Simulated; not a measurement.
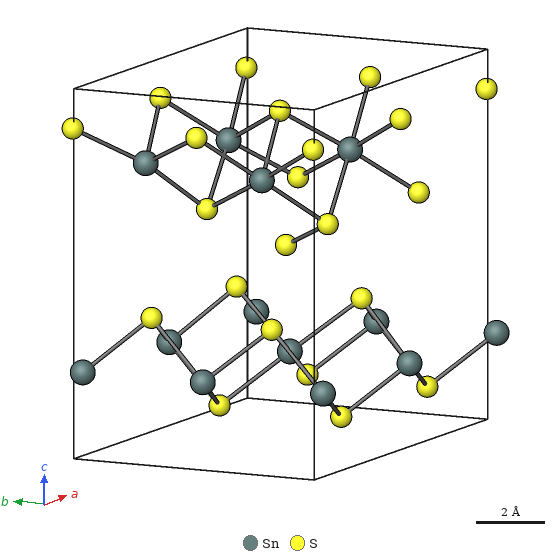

The structure above is drawn in ball-and-stick style and viewed from a general direction. The supercell is outlined; an atom on or near a face, edge or corner is repeated at each equivalent position. The host is SnS₂, in a cell of 24 sites, and the cell carries a charge of -1.

> What kind of defect was put in?

An interstitial sulfur atom. It is bonded to one S at about 2.0 Å.

Results below were computed with an electronic-structure code, DFT PBE+D3(BJ), scalar-relativistic, plane waves, PAW; the settings were a kinetic-energy cutoff of 420 eV, k-grid 2×2×2, Gaussian smearing of 0.01 eV, collinear spins.

> Is the defect magnetic?

No net moment in this solution; with an odd number of electrons that comes from partly filled bands.

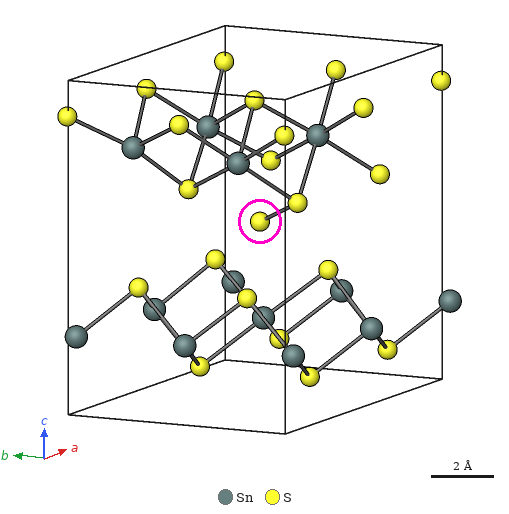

The same cell with a ring at the defect's site.

The atoms were relaxed in the host's cell with the program, DFT PBE+D3(BJ), scalar-relativistic, plane waves, PAW.

Time and hardware: the PBE+D3(BJ) relaxation behind this (25 atoms in its input) took 5.9 min (wall time) on 4 threads of Arm Neoverse V1, with a peak memory of 2.2 GiB. The machine was shared with other jobs. The program was a development build.
